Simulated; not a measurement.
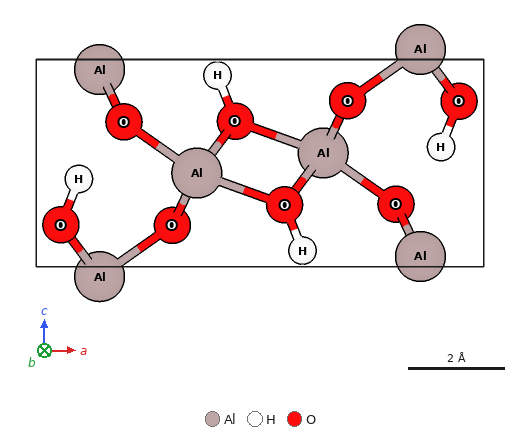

The structure as given in the input (ball-and-stick view of the cell of the calculation, along the b axis).

# AlHO$_{2}$: field-gradient calculation

System: AlHO$_{2}$ (16 atoms in the cell).
Method: DFT, PBE, plane waves, PAW, no spin polarisation.

## The input
```yaml
crystal:
  lattice:
    - [9.32, 0.0, 0.0]
    - [0.0, 2.812, 0.0]
    - [0.0, 0.0, 4.315]
  atoms:
    - { symbol: Al, position: [0.8587338807, 0.25, 0.0486031632] }
    - { symbol: Al, position: [0.1412661193, 0.75, 0.9513968368] }
    - { symbol: Al, position: [0.6412661193, 0.75, 0.5486031632] }
    - { symbol: Al, position: [0.3587338807, 0.25, 0.4513968368] }
    - { symbol: H, position: [0.0950487395, 0.25, 0.4230216178] }
    - { symbol: H, position: [0.9049512605, 0.75, 0.5769783822] }
    - { symbol: H, position: [0.4049512605, 0.75, 0.9230216178] }
    - { symbol: H, position: [0.5950487395, 0.25, 0.0769783822] }
    - { symbol: O, position: [0.1958691914, 0.25, 0.6988219531] }
    - { symbol: O, position: [0.8041308086, 0.75, 0.3011780469] }
    - { symbol: O, position: [0.3041308086, 0.75, 0.1988219531] }
    - { symbol: O, position: [0.6958691914, 0.25, 0.8011780469] }
    - { symbol: O, position: [0.0548664738, 0.25, 0.2016989049] }
    - { symbol: O, position: [0.9451335262, 0.75, 0.7983010951] }
    - { symbol: O, position: [0.4451335262, 0.75, 0.7016989049] }
    - { symbol: O, position: [0.5548664738, 0.25, 0.2983010951] }
kpoints:
  mp_grid: { grid: [3, 7, 5] }
scf:
  occupations: { method: fermi_dirac, width: 0.02 }
hamiltonian:
  xc: pbe
  pseudopotentials: { kind: paw, frozen_core: stored }
output:
  forces: true
  stress: true
  populations: true
  efg:
    quadrupole_moments_barn: { Al: 0.1466, H: 0.00285783, O: -0.02558 }
  write_density: true
  write_potential: true
  elf: true
  volumetric_format: npy
basis:
  ecutwfc: "33.1 Ry"
```

Run on 1 thread of AMD EPYC (Zen 4), 64 GiB of memory available, shared host.

Launch command:
```bash
dft run input.yaml --threads 1 --pin off --max-ram 3072MiB --backend cpu --events-out ev --progress --plain --runs-dir out
```

## Log
```
Engine: dft, x86_64-unknown-linux-gnu
Pseudopotentials: kind: paw
Pseudopotential: Al, paw, valence charge 3, recommended cutoff 420 eV (normal), Al.paw
Pseudopotential: H, paw, valence charge 1, recommended cutoff 420 eV (normal), H.paw
Pseudopotential: O, paw, valence charge 6, recommended cutoff 420 eV (normal), O.paw
Functional definition: PBE
  parameter kappa = 0.804
  parameter beta = 0.06672455060314922
  exchange = pbe_x(kappa = kappa, mu = beta*pi^2/3)
  correlation = pbe_c(beta = beta)
Crystal: 16 atoms, lattice volume = 113.087 Å³
Basis set: ecut = 450.3484423711014 eV, 2439 PW (Γ), exchange–correlation on 144×40×60 points (8 copies of the dense FFT grid, shifted against one another)
Bands: 48, of which v1, the nominal top of the filled ones, is band 32 counted from 1 (31 counted from 0)
Symmetry: 8 space group operations
Space group: Pnma (ITA 62), of the structure as read, at distance tolerance 4.8e-5 Å
k-points: 24 of 105
Non-local potential: Al, projectors of the file, l = 0: 2, l = 1: 2, l = 2: 1
Non-local potential: H, projectors of the file, l = 0: 2, l = 1: 1
Non-local potential: O, projectors of the file, l = 0: 2, l = 1: 2, l = 2: 1
PAW form: soft (Blöchl's): semilocal exchange-correlation on the pseudo side does not see the compensation charge
PAW one-centre angular grid: Al, 110 points (default); XC on 64 Gauss nodes
PAW one-centre angular grid: H, 110 points (default); XC on 64 Gauss nodes
PAW one-centre angular grid: O, 110 points (default); XC on 64 Gauss nodes
Initial density: superposition of atomic densities (neutral atoms: chi_scale 0, normalization atom), corrected by the library's trained network
Initial wavefunctions: pseudopotential atomic-orbital guess
Functional: x = pbe(κ = 0.804, μ = 0.2195149727645171), c = pbe(β = 0.06672455060314922)
SCF iter   1: F=—  HF=-6769.349331 eV  |F-HF|=—  |Δ(HF+E_count)|=         —  Δρ=2.18e-3  dr2=2.20e-3  ethr=1.77e-3  ⟨swp⟩=7.5  Hψ=5799  notcnv=0  defer=56
preconditioner: auto → Resta (q_TF=auto, 2.481 Å⁻¹)  ε∞=3.2  [insulator: Δε(μ)=6.426 eV  Ē_g=18.677 eV  σ=0.020 eV  W_gap=1.00  n_scr=22 (ndim 8)  ℏωp=27.9 eV  f_vac=0.000  D(μ)=0.00/eV (n_scr^D=0)  ε∞_Penn≈3.2]
SCF iter   2: F=—  HF=-6769.350814 eV  |F-HF|=—  |Δ(HF+E_count)|=   1.48e-3  Δρ=1.16e-3  dr2=7.61e-4  ethr=3.43e-6  ⟨swp⟩=2.1  Hψ=2247  notcnv=0  defer=201
SCF iter   3: F=—  HF=-6769.351444 eV  |F-HF|=—  |Δ(HF+E_count)|=   6.30e-4  Δρ=4.11e-4  dr2=1.24e-4  ethr=1.19e-6  ⟨swp⟩=2.0  Hψ=1533  notcnv=0  defer=201
SCF iter   4: F=—  HF=-6769.351421 eV  |F-HF|=—  |Δ(HF+E_count)|=   2.31e-5  Δρ=9.01e-5  dr2=4.34e-6  ethr=1.93e-7  ⟨swp⟩=2.0  Hψ=1508  notcnv=0  defer=201
SCF iter   5: F=—  HF=-6769.351019 eV  |F-HF|=—  |Δ(HF+E_count)|=   4.02e-4  Δρ=3.10e-5  dr2=7.97e-7  ethr=6.78e-9  ⟨swp⟩=2.1  Hψ=1534  notcnv=0  defer=201
SCF iter   6: F=—  HF=-6769.351020 eV  |F-HF|=—  |Δ(HF+E_count)|=   3.94e-7  Δρ=1.58e-5  dr2=1.90e-7  ethr=1.25e-9  ⟨swp⟩=2.0  Hψ=1530  notcnv=0  defer=201
SCF iter   7: F=-6769.351020 eV  HF=-6769.351020 eV  |F-HF|=6.68e-9  |Δ(HF+E_count)|=   3.15e-8  Δρ=3.26e-6  dr2=6.25e-9  ethr=1.56e-10  ⟨swp⟩=17.0  Hψ=8194  notcnv=0
SCF 1 converged in 7 iterations: F = -6769.351020 eV  dr2 = 6.25e-9
  greatest PAW one-centre occupation: 0.862 electrons in one spin orbital (limit 2), on the O atom at site 15 (counted from 0), in its partial waves of l = 0
SCF converged after 7 iterations
Free energy (F): -6769.351020 eV
Harris-Foulkes:  -6769.351020 eV  (|F-HF|=6.68e-9)
Internal energy: -6769.351020 eV  (E = F + TS)
E sigma→0 (E₀):  -6769.351020 eV
Fermi energy:    9.785707 eV
--- Per-component energies (eV) ---
  E_band       = -12.603025
  E_kinetic    = 1597.912105
  E_local      = -2796.848129  (includes V_loc(G=0)·N_el)
  E_nonlocal   = 429.263646
  E_hartree    = 1000.920137
  E_xc         = -798.522356
  E_vxc        = -933.893102  (∫ρ·V_xc dr)
  E_paw        = -3143.123221  (= ΣΔE_a)
  E_vpaw       = -310.891653  (= ΣTr[D̂ρ^β])
  E_aug_tail   = 0.013919  (compensation charges beyond the density's cutoff)
  E_ewald      = -3058.967120
  E_smearing   = -0.000000  (= −TS)
  E_closure    = -0.000000  (closes the sum)
  Σ components = -6769.351020   (vs F -6769.351020, Δ=0.00e0)
--- Forces (eV/Å), atoms counted from 1 ---
  atom   1  Al    -0.01352952     0.00000000     0.00118929
  atom   2  Al     0.01352952    -0.00000000    -0.00118929
  atom   3  Al     0.01352952     0.00000000     0.00118929
  atom   4  Al    -0.01352952    -0.00000000    -0.00118929
  atom   5  H     -0.00898525    -0.00000000    -0.01307248
  atom   6  H      0.00898525     0.00000000     0.01307248
  atom   7  H      0.00898525    -0.00000000    -0.01307248
  atom   8  H     -0.00898525     0.00000000     0.01307248
  atom   9  O      0.00101646     0.00000000     0.00452284
  atom  10  O     -0.00101646    -0.00000000    -0.00452284
  atom  11  O     -0.00101646     0.00000000     0.00452284
  atom  12  O      0.00101646    -0.00000000    -0.00452284
  atom  13  O      0.00821473    -0.00000000     0.01083541
  atom  14  O     -0.00821473     0.00000000    -0.01083541
  atom  15  O     -0.00821473    -0.00000000     0.01083541
  atom  16  O      0.00821473     0.00000000    -0.01083541
  max |Σ_I F_I| component: 6.94e-18 eV/Å
--- Stress (GPa, compression-positive) ---
       12.130351      -0.000000       0.000000
       -0.000000      12.359792      -0.000000
        0.000000      -0.000000      11.097776
  P = ⅓ Tr σ = 11.8626 GPa (118.626 kbar)
--- PAW observables at the nuclei: V_zz in 10²¹ V/m², potentials from the cell's mean, atoms counted from 1 ---
  atom   1  Al V_zz =    -0.633938   η = 0.8081   by run symmetry: allowed   C_q = -2.2472 MHz
            electrostatic potential = -1230.209752 V   contact ρ = none
  atom   2  Al V_zz =    -0.633938   η = 0.8081   by run symmetry: allowed   C_q = -2.2472 MHz
            electrostatic potential = -1230.209752 V   contact ρ = none
  atom   3  Al V_zz =    -0.633938   η = 0.8081   by run symmetry: allowed   C_q = -2.2472 MHz
            electrostatic potential = -1230.209752 V   contact ρ = none
  atom   4  Al V_zz =    -0.633938   η = 0.8081   by run symmetry: allowed   C_q = -2.2472 MHz
            electrostatic potential = -1230.209752 V   contact ρ = none
  atom   5  H  V_zz =    +2.034873   η = 0.0290   by run symmetry: allowed   C_q = +0.1406 MHz
            electrostatic potential = -40.936495 V   contact ρ = none
  atom   6  H  V_zz =    +2.034873   η = 0.0290   by run symmetry: allowed   C_q = +0.1406 MHz
            electrostatic potential = -40.936495 V   contact ρ = none
  atom   7  H  V_zz =    +2.034873   η = 0.0290   by run symmetry: allowed   C_q = +0.1406 MHz
            electrostatic potential = -40.936495 V   contact ρ = none
  atom   8  H  V_zz =    +2.034873   η = 0.0290   by run symmetry: allowed   C_q = +0.1406 MHz
            electrostatic potential = -40.936495 V   contact ρ = none
  atom   9  O  V_zz =    -2.415447   η = 0.6670   by run symmetry: allowed   C_q = +1.4940 MHz
            electrostatic potential = -624.214392 V   contact ρ = none
  atom  10  O  V_zz =    -2.415447   η = 0.6670   by run symmetry: allowed   C_q = +1.4940 MHz
            electrostatic potential = -624.214392 V   contact ρ = none
  atom  11  O  V_zz =    -2.415447   η = 0.6670   by run symmetry: allowed   C_q = +1.4940 MHz
            electrostatic potential = -624.214392 V   contact ρ = none
  atom  12  O  V_zz =    -2.415447   η = 0.6670   by run symmetry: allowed   C_q = +1.4940 MHz
            electrostatic potential = -624.214392 V   contact ρ = none
  atom  13  O  V_zz =    +7.417987   η = 0.1102   by run symmetry: allowed   C_q = -4.5882 MHz
            electrostatic potential = -623.319340 V   contact ρ = none
  atom  14  O  V_zz =    +7.417987   η = 0.1102   by run symmetry: allowed   C_q = -4.5882 MHz
            electrostatic potential = -623.319340 V   contact ρ = none
  atom  15  O  V_zz =    +7.417987   η = 0.1102   by run symmetry: allowed   C_q = -4.5882 MHz
            electrostatic potential = -623.319340 V   contact ρ = none
  atom  16  O  V_zz =    +7.417987   η = 0.1102   by run symmetry: allowed   C_q = -4.5882 MHz
            electrostatic potential = -623.319340 V   contact ρ = none
--- Band table (eV; the first three rows and the last of 24) ---
  k-point 0: bands = ["-13.3277", "-12.8321", "-12.0899", "-11.3333", "-10.3588", "-10.2979", "-9.8863", "-9.7124", "-1.8074", "-1.3065", "0.0940", "1.0747", "1.4522", "2.1078", "2.3079", "2.8282", "3.7974", "3.8029", "4.0049", "4.4241", "4.4813", "4.4970", "4.8917", "4.9322", "5.5734", "5.6317", "5.9192", "6.0027", "6.1238", "6.4498", "6.4805", "6.5596", "12.9862", "15.5953", "15.6287", "16.0096", "16.1290", "17.6419", "17.7213", "17.8763", "19.5436", "19.5528", "19.9335", "20.0670", "20.3375", "20.7893", "21.5419", "21.6744"]
  k-point 1: bands = ["-13.1641", "-12.7123", "-11.9851", "-11.4410", "-10.5906", "-10.2413", "-10.0791", "-9.9209", "-1.4088", "-1.1543", "0.3597", "0.7513", "0.7521", "2.4697", "2.5200", "3.2139", "3.6560", "3.6941", "4.1054", "4.2468", "4.4758", "4.9836", "5.1537", "5.3514", "5.5106", "5.5242", "5.7799", "5.8907", "5.9176", "6.1010", "6.3217", "6.5232", "13.6585", "15.6042", "15.6530", "16.0494", "16.3925", "16.7569", "17.9343", "18.0548", "19.0057", "19.1606", "19.6529", "20.0737", "20.2109", "20.5739", "21.0032", "21.4595"]
  k-point 2: bands = ["-12.7389", "-12.4822", "-11.8508", "-11.7811", "-10.7862", "-10.4534", "-10.2515", "-10.2353", "-0.9648", "-0.9530", "0.5659", "0.6338", "1.2279", "1.8445", "2.0263", "2.9786", "4.2282", "4.3119", "4.3526", "4.5292", "4.7632", "5.1897", "5.2054", "5.2990", "5.3908", "5.4119", "5.5550", "5.6149", "5.9589", "6.0363", "6.1367", "6.1682", "14.8953", "15.6138", "15.8151", "16.1519", "16.4133", "16.4200", "17.1978", "17.2253", "18.7192", "18.9778", "19.6179", "20.1267", "20.2052", "20.6521", "20.7104", "21.1068"]
  k-point 23: bands = ["-11.7160", "-11.6783", "-11.4921", "-11.4838", "-10.0392", "-10.0147", "-9.9615", "-9.9444", "-0.4943", "-0.4637", "-0.1201", "-0.0654", "1.0881", "1.1941", "1.4527", "1.5993", "2.6170", "2.8708", "2.9948", "3.0905", "3.4541", "3.7271", "4.0825", "4.1919", "4.9348", "4.9775", "5.1106", "5.2361", "5.7594", "5.8456", "5.9208", "5.9909", "16.5689", "16.8034", "17.0810", "17.4162", "17.5907", "17.7462", "17.8995", "18.3469", "19.0214", "19.0383", "19.2870", "19.3531", "20.3646", "20.3926", "20.6975", "20.7202"]
--- Löwdin populations: 16 sites ---
  site symbol       q [e]
     0     Al      1.7261
     1     Al      1.7261
     2     Al      1.7261
     3     Al      1.7261
     4      H      0.6303
     5      H      0.6303
     6      H      0.6303
     7      H      0.6303
     8      O      6.8162
     9      O      6.8162
    10      O      6.8162
    11      O      6.8162
    12      O      6.7103
    13      O      6.7103
    14      O      6.7103
    15      O      6.7103
  spilling = 0.007314 (of n_electrons = 64.000000)
```

## File populations.tsv
```
# site	symbol	l	j	q
# orbitals = lowdin
# n_electrons = 64.000000
# spilling = 0.007314
0	Al	0_3S	-	0.495173
0	Al	1_3P	-	1.230924
1	Al	0_3S	-	0.495173
1	Al	1_3P	-	1.230924
2	Al	0_3S	-	0.495173
2	Al	1_3P	-	1.230924
3	Al	0_3S	-	0.495173
3	Al	1_3P	-	1.230924
4	H	0_1S	-	0.630344
5	H	0_1S	-	0.630344
6	H	0_1S	-	0.630344
7	H	0_1S	-	0.630344
8	O	0_2S	-	1.620824
8	O	1_2P	-	5.195421
9	O	0_2S	-	1.620824
9	O	1_2P	-	5.195421
10	O	0_2S	-	1.620824
10	O	1_2P	-	5.195421
11	O	0_2S	-	1.620824
11	O	1_2P	-	5.195421
12	O	0_2S	-	1.594314
12	O	1_2P	-	5.115980
13	O	0_2S	-	1.594314
13	O	1_2P	-	5.115980
14	O	0_2S	-	1.594314
14	O	1_2P	-	5.115980
15	O	0_2S	-	1.594314
15	O	1_2P	-	5.115980
```

## File rho_z.tsv
```
# z_ang	rho[e/angstrom^3]
# format = dft-planar-average/11
# lattice	9.320000000	0.000000000	0.000000000
# lattice	0.000000000	2.812000000	0.000000000
# lattice	0.000000000	0.000000000	4.315000000
# sites	16
# site	13	8.003399768	0.703000000	0.209722649
# site	13	1.316600232	2.109000000	4.105277351
# site	13	5.976600232	2.109000000	2.367222649
# site	13	3.343399768	0.703000000	1.947777351
# site	1	0.885854252	0.703000000	1.825338281
# site	1	8.434145748	2.109000000	2.489661719
# site	1	3.774145748	2.109000000	3.982838281
# site	1	5.545854252	0.703000000	0.332161719
# site	8	1.825500864	0.703000000	3.015416728
# site	8	7.494499136	2.109000000	1.299583272
# site	8	2.834499136	2.109000000	0.857916728
# site	8	6.485500864	0.703000000	3.457083272
# site	8	0.511355536	0.703000000	0.870330775
# site	8	8.808644464	2.109000000	3.444669225
# site	8	4.148644464	2.109000000	3.027830775
# site	8	5.171355536	0.703000000	1.287169225
0.000000	2.103588e-1
0.143833	2.340823e-1
0.287667	3.066839e-1
0.431500	4.298039e-1
0.575333	5.887045e-1
0.719167	7.488329e-1
0.863000	8.785007e-1
1.006833	9.527385e-1
1.150667	9.527385e-1
1.294500	8.785007e-1
1.438333	7.488329e-1
1.582167	5.887045e-1
1.726000	4.298039e-1
1.869833	3.066839e-1
2.013667	2.340823e-1
2.157500	2.103588e-1
2.301333	2.340823e-1
2.445167	3.066839e-1
2.589000	4.298039e-1
2.732833	5.887045e-1
2.876667	7.488329e-1
3.020500	8.785007e-1
3.164333	9.527385e-1
3.308167	9.527385e-1
3.452000	8.785007e-1
3.595833	7.488329e-1
3.739667	5.887045e-1
3.883500	4.298039e-1
4.027333	3.066839e-1
4.171167	2.340823e-1
```

## File v_z.tsv
```
# z_ang	v_es[eV]	v_tot[eV]
# format = dft-planar-average/11
# xc	pbe
# density_cutoff_ev	1801.3937694844055
# datasets	Al=:simpson_from_first_knot:soft	H=:simpson_from_first_knot:soft	O=:simpson_from_first_knot:soft
# lattice	9.320000000	0.000000000	0.000000000
# lattice	0.000000000	2.812000000	0.000000000
# lattice	0.000000000	0.000000000	4.315000000
# sites	16
# site	13	8.003399768	0.703000000	0.209722649
# site	13	1.316600232	2.109000000	4.105277351
# site	13	5.976600232	2.109000000	2.367222649
# site	13	3.343399768	0.703000000	1.947777351
# site	1	0.885854252	0.703000000	1.825338281
# site	1	8.434145748	2.109000000	2.489661719
# site	1	3.774145748	2.109000000	3.982838281
# site	1	5.545854252	0.703000000	0.332161719
# site	8	1.825500864	0.703000000	3.015416728
# site	8	7.494499136	2.109000000	1.299583272
# site	8	2.834499136	2.109000000	0.857916728
# site	8	6.485500864	0.703000000	3.457083272
# site	8	0.511355536	0.703000000	0.870330775
# site	8	8.808644464	2.109000000	3.444669225
# site	8	4.148644464	2.109000000	3.027830775
# site	8	5.171355536	0.703000000	1.287169225
0.000000	5.474402e0	-4.207847e0
0.143833	5.291083e0	-4.533668e0
0.287667	4.550093e0	-5.646779e0
0.431500	3.826289e0	-6.906179e0
0.575333	3.419698e0	-7.919461e0
0.719167	2.645733e0	-9.246512e0
0.863000	1.758758e0	-1.057268e1
1.006833	1.316747e0	-1.127669e1
1.150667	1.316747e0	-1.127669e1
1.294500	1.758758e0	-1.057268e1
1.438333	2.645733e0	-9.246512e0
1.582167	3.419698e0	-7.919461e0
1.726000	3.826289e0	-6.906179e0
1.869833	4.550093e0	-5.646779e0
2.013667	5.291083e0	-4.533668e0
2.157500	5.474402e0	-4.207847e0
2.301333	5.291083e0	-4.533668e0
2.445167	4.550093e0	-5.646779e0
2.589000	3.826289e0	-6.906179e0
2.732833	3.419698e0	-7.919461e0
2.876667	2.645733e0	-9.246512e0
3.020500	1.758758e0	-1.057268e1
3.164333	1.316747e0	-1.127669e1
3.308167	1.316747e0	-1.127669e1
3.452000	1.758758e0	-1.057268e1
3.595833	2.645733e0	-9.246512e0
3.739667	3.419698e0	-7.919461e0
3.883500	3.826289e0	-6.906179e0
4.027333	4.550093e0	-5.646779e0
4.171167	5.291083e0	-4.533668e0
```

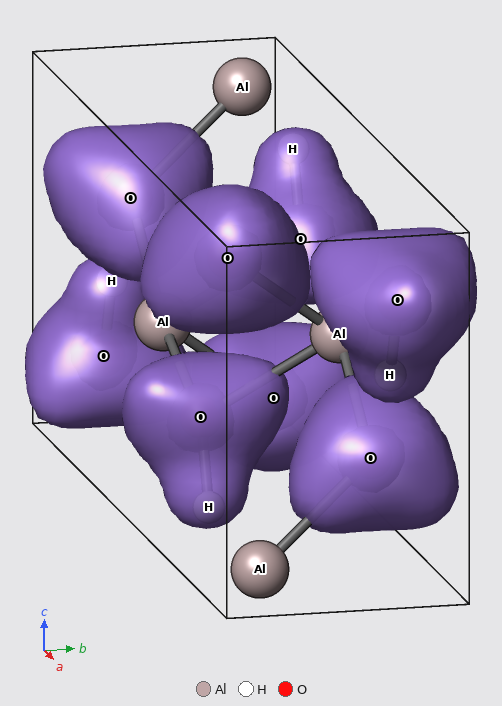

Isosurface of the ELF at 0.7 (purple), seen slightly off an axis. Core shells and regions of very low density are left out. Sticks mark near contacts. The outline is the cell set on symmetry axes. Values along the shortest contacts: Al–O (1.85 Å): the ELF is about 0.80 at the midpoint. In a PAW calculation such maps are meaningful between the atoms, not at the nuclei.

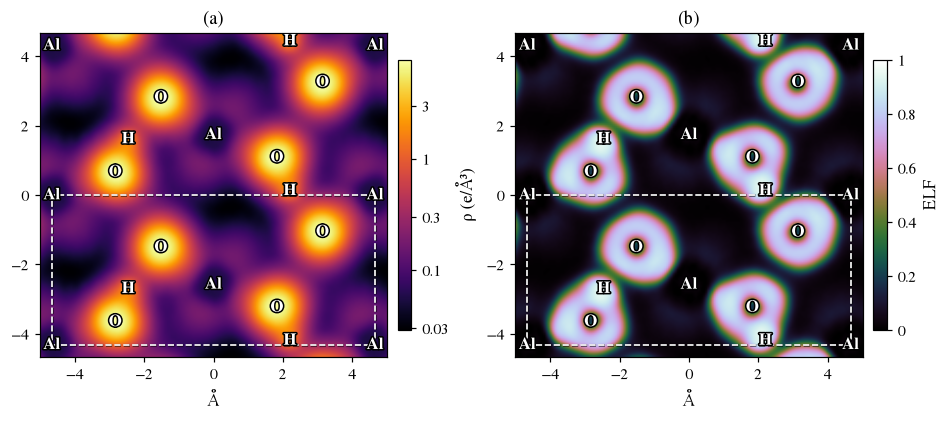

(a) valence electron density; (b) ELF on the (010) plane of the conventional cell. O–H (1.03 Å): ρ at the midpoint is about 3.4 e/Å³; the ELF climbs to about 0.95 towards the hydrogen (a covalent bond by its length). Al–O (1.86 Å): ρ at the midpoint is about 0.65 e/Å³; the ELF is about 0.85 at the midpoint. Al–O (1.94 Å): ρ at the midpoint is about 0.53 e/Å³; the ELF is about 0.80 at the midpoint. Away from the nuclei the density in this plane falls to 0.03 e/Å³ at its lowest.

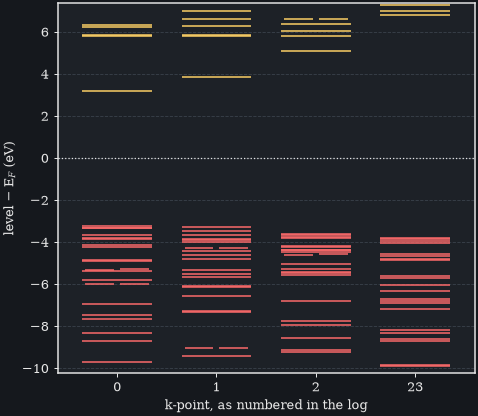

Kohn–Sham levels near the Fermi level (dotted) at the few k-points that the log prints; levels within 0.02 eV of each other stand side by side. Among these points the highest filled and lowest empty levels are 6.43 eV apart, which is the gap on the mesh.

## Summary

| quantity | value |
| --- | --- |
| outcome | converged |
| space group (tolerance 0.01 Å) | Pnma (62) |
| electrons treated | 64 |
| free energy | −6769.3510 eV |
| Fermi energy | 9.786 eV |
| gap on the k-point mesh | 6.43 eV |
| pressure | 11.86 GPa |
| field gradient V_zz (10²¹ V/m²) | Al −0.63, Al −0.63, Al −0.63, Al −0.63, H 2.03, H 2.03, H 2.03, H 2.03 (the first 8 of 16 sites) |
| largest force (length of the vector), held atoms and coordinates included | 0.016 eV/Å |
| wall time | 5.9 s |
| peak memory | 0.47 GiB |

## Notes

Settings chosen away from the usual ones: basis.ecutwfc = "33.1 Ry". The source structure is a doubtful database entry. The cell is under a pressure of 11.9 GPa at this level, so it is not at its equilibrium volume.
